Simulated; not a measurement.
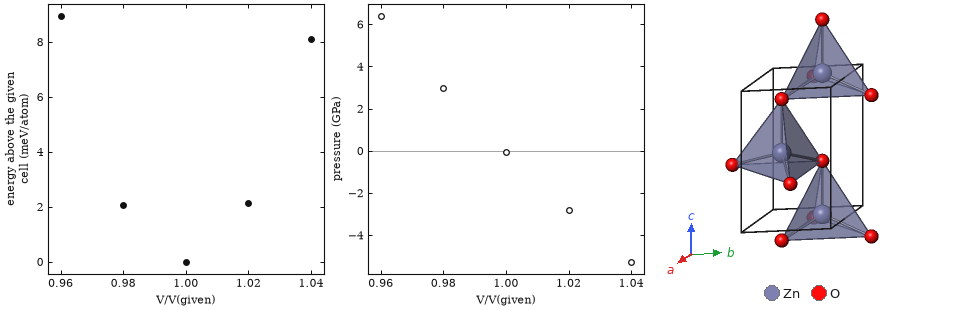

Plotted: energy above the given cell and pressure against V/V(given) for ZnO, space group P6_3mc (No. 186). The conventional cell is drawn beside the plot.

Cell as given: a = 3.232 Å, b = 3.232 Å, c = 5.211 Å, α = 90.00°, β = 90.00°, γ = 120.00°; 4 atoms.

Method: plane-wave density functional theory, PAW datasets, Gaussian smearing 0.05 eV: equation of state, the given zero-pressure cell scaled in volume with shape and atoms relaxed (as far as symmetry leaves them free). Level: PBEsol, no spin polarisation. The state reached is without moments.

```csv
setting,value
exact exchange fraction,0
fraction rule,fixed
exchange screening,0 1/Å
wave cutoff,420 eV
k mesh,8×8×6
```

V(given) is 11.78 Å³/atom.

> Where is the energy above the given cell lowest, and are there other minima?

The lowest computed point is at V/V(given) 1.00 (0.00 meV/atom), and no other minimum shows.

> How does the pressure vary with V/V(given)?

It falls from 6.39 GPa at V/V(given) 0.96 to −5.26 GPa at 1.04, and changes sign near 1.00.

> What does the calculation give for the bulk modulus?

145 GPa.

Run times: 5 of the runs behind this (PBEsol fixed-volume relaxation; inputs of 4 atoms) took 2.4 to 3.4 s of wall time each (median 2.5 s), on 4 threads of Arm Neoverse V2. Launch command: `dft run input.yaml --threads 4 --pin off --max-ram 8192MiB --backend cpu --events-out ev --progress --plain --runs-dir out`. The hosts were shared, and the program was a development build.
